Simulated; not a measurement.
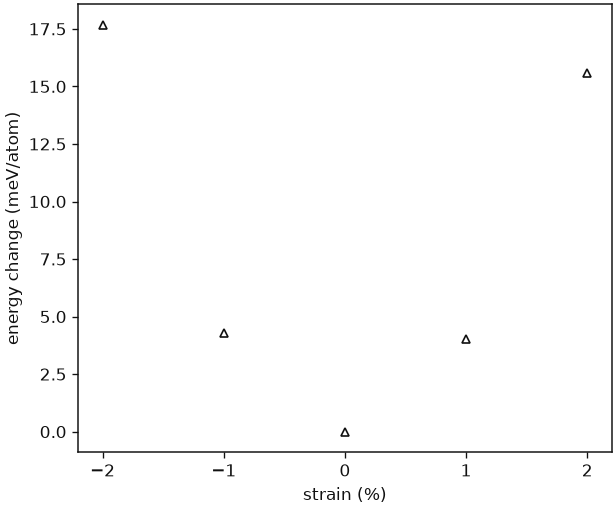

The figure shows the energy change against strain for MoP₄, space group C2/c (No. 15).

The given structure:
```xyz
10
Lattice="2.6469 -5.5572 0.0048 2.6469 5.5572 0.0048 -2.0342 0.0000 5.4080" Properties=species:S:1:pos:R:3 pbc="T T T"
Mo    2.1383   -4.9131    1.3568
Mo    1.1212    4.9131    4.0608
P     0.0874    1.0628    3.6910
P     2.1551    1.0628    4.4307
P     3.1722   -1.0628    1.7267
P     1.1045   -1.0628    0.9869
P     1.0803    2.4476    1.0305
P     3.1964    2.4476    1.6832
P     2.1793   -2.4476    4.3872
P     0.0632   -2.4476    3.7345
```

Computed with an electronic-structure code: energy, stress and cell of a relaxed crystal along a series of strains, atoms and what the cell freedom names relaxed within the symmetry; stress is positive in compression; plane waves with PAW datasets, Γ-centred k mesh; energies extrapolated to zero smearing. Level: PBEsol, no spin polarisation.

- wave cutoff: 420 eV
- k mesh: 8×8×8
- occupations: Gaussian
- smearing width: 0.1 eV
- strain kind: biaxial in the ab plane
- cell freedom: length and tilt of c free

From this curve and the settings, what does the calculation give for the volume change, c/a and stress xx at the same points?

The volume change rises from −3.29 % at strain −2 % to 3.38 % at 2 %. The c/a falls from 0.9617 at strain −2 % to 0.9171 at 2 %. The stress xx falls from 9.38 GPa at strain −2 % to −7.53 GPa at 2 %, and changes sign near 0 %.

| strain (%) | volume change (%) | c/a | stress xx (GPa) |
| --- | --- | --- | --- |
| −2 | −3.29 | 0.9617 | 9.38 |
| −1 | −1.66 | 0.9500 | 4.46 |
| 0 | 0.00 | 0.9387 | −0.01 |
| 1 | 1.68 | 0.9278 | −4.00 |
| 2 | 3.38 | 0.9171 | −7.53 |

Wall-clock times with 10 atoms in the input: PBEsol single point, 30 s; PBEsol cell relaxation (4 runs), 2.2 to 2.7 min each. They ran on 2 threads of Arm Neoverse V2. Launch command: `dft run input.yaml --threads 2 --pin off --max-ram 5120MiB --backend cpu --events-out ev --progress --plain --runs-dir out`. This isn't a like-for-like benchmark. The hosts were shared, and the program was a development build.
